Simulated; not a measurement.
Mo4HN (slab)

The calculation's input:

```
crystal:
  lattice:
    - [2.710059232, 0.0, 0.0]
    - [-0.9033530773, 2.5550683472, 0.0]
    - [0.0, 0.0, 26.6382622912]
  atoms:
    - { symbol: Mo, position: [0.5, 0.5, 0.3190898831] }
    - { symbol: Mo, position: [0.0, 0.0, 0.4021566415] }
    - { symbol: Mo, position: [0.5, 0.5, 0.485245295] }
    - { symbol: Mo, position: [0.0, 0.0, 0.564684949] }
    - { symbol: "N", position: [0.0, 0.0, 0.6495253179] }
    - { symbol: H, position: [-0.078263641, -0.0247875522, 0.6870653042] }
basis:
  ecutwfc: 420
kpoints:
  mp_grid: { grid: [11, 11, 1] }
hamiltonian:
  xc: pbesol
scf:
  occupations: { method: gaussian, width: 0.1 }
output:
  forces: true
  eigenvalues: true
  write_density: true
  write_potential: true
  elf: true
  volumetric_format: npy
relax:
  adjacent_minimum: "off"
  f_tol: 0.03
  max_steps: 70
  constraints: [{ sites: [0, 1] }]
efield:
  axis: 3
  dipole_correction: true
  ramp_width: 0.04
```

Run with:

```sh
dft run input.yaml --threads 2 --pin off --max-ram 5120MiB --backend cpu --events-out ev --progress --plain --runs-dir out
```

The fields are those of the run's last geometry, not of the input's.

Relaxed with some atoms or directions held in place (force components of up to 0.8 eV/Å remain); computed without spin polarisation.

The calculation used DFT PBEsol, scalar-relativistic, plane waves, PAW.

The density is the valence pseudo-density of a PAW calculation; it isn't the true density close to the nuclei.

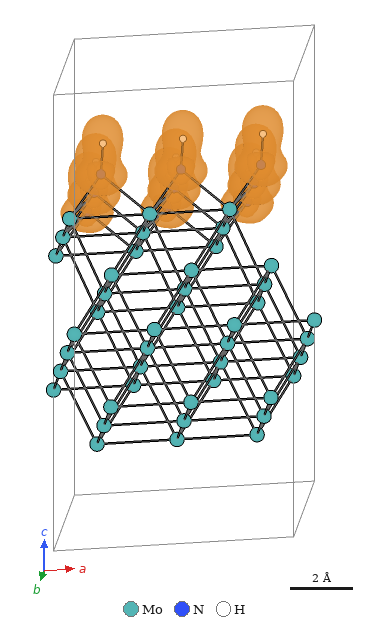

Figure 1. Isosurface of the ELF at 0.7 (orange), seen at an oblique angle. Only the valence region is drawn (cores and ρ < 0.01 e/Å³ removed). Sticks mark near contacts.

Where are the electrons localised?

Answer. At this value the surface marks out one joined region spread over several atoms (H, N), in which their bonds and any lone pairs are merged, counted in one cell of 6 atoms. Counts are for one cell; the picture repeats the cell along the surface. Profiles from the grid: N–H (1.03 Å): the ELF climbs to about 1 towards the hydrogen, as it does in any bond to H; an ordinary covalent bond to hydrogen. Mo–N (2.00 Å): the ELF peaks at about 0.85 in the valence shell of N, 0.6 Å from its nucleus, and is about 0.25 at the midpoint.

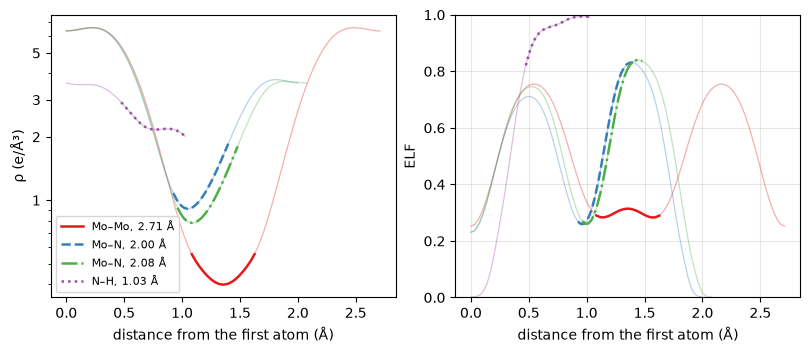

Figure 2. Valence electron density and electron localisation function along straight lines between neighbouring atoms. Thin, pale parts lie inside the atomic spheres.

What can be read from the curves?

Answer. Mo–Mo (2.71 Å): ρ is about 0.4 e/Å³ halfway; the ELF is about 0.30 at the midpoint; no shared electron pair shows on this line.
Mo–N (2.00 Å): ρ at the midpoint is about 0.93 e/Å³; the ELF peaks at about 0.85 in the valence shell of N, 0.6 Å from its nucleus, and is about 0.25 at the midpoint.
Mo–N (2.08 Å): the density is about 0.8 e/Å³ at the midpoint; the ELF peaks at about 0.85 in the valence shell of N, 0.6 Å from its nucleus, and is about 0.25 at the midpoint.
N–H (1.03 Å): ρ is about 2.8 e/Å³ halfway; the ELF climbs to about 1 towards the hydrogen: an ordinary covalent bond to hydrogen.

Does the calculation give a band gap?

Answer. It is metallic or semimetallic at this level of theory: no gap opens.

Time and hardware: the PBEsol relaxation behind this (6 atoms in its input) took 2.7 min on 2 threads of AMD EPYC 9R45 (Zen 5), with a peak memory of 0.71 GiB. The host was shared, and the program was a development build.
